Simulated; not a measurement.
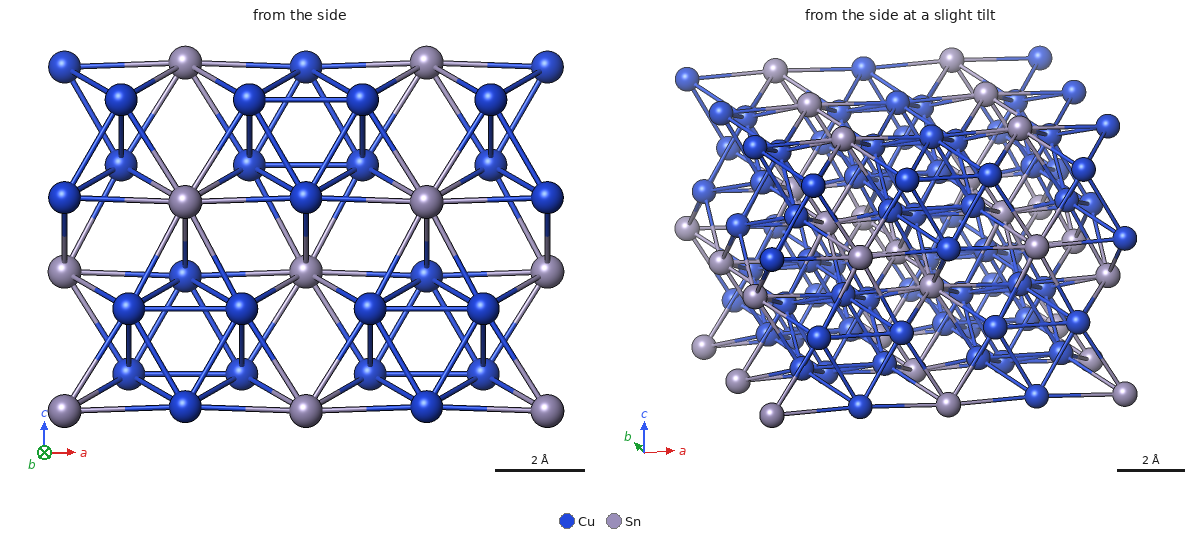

A ball-and-stick picture of a periodic slab, seen from the side and from the side at a slight tilt. The surface normal points up in side views; the vacuum is left out. 2×3 cells are drawn in the plane, with atoms at the edges repeated.

The cell holds 12 Cu, 4 Sn.

### With which atoms do the two faces end?

The top face ends in Cu and Sn, the bottom face in Cu and Sn. The two faces are alike.

### Read the thickness off the scale bar.

About 8 Å from the lowest to the highest atom.

### Write the layer sequence, upper face first.

Eight planes: CuSn / Cu / Cu / CuSn / CuSn / Cu / Cu / CuSn.

Starting structure: a structure listed in the Materials Project. The crystal was then opened or pressed together across a cut. An electronic-structure calculation with the program was run on it.

At this level of theory the run's own cell isn't at rest (forces up to 0.6 eV/Å), so its distances can differ from those at equilibrium, the more so the softer the solid.

The PBEsol single point behind this (16 atoms in its input) took 3.3 min of wall time on 2 threads of Arm Neoverse V2, with a peak memory of 2.5 GiB. The host was shared, and the program was a development build.
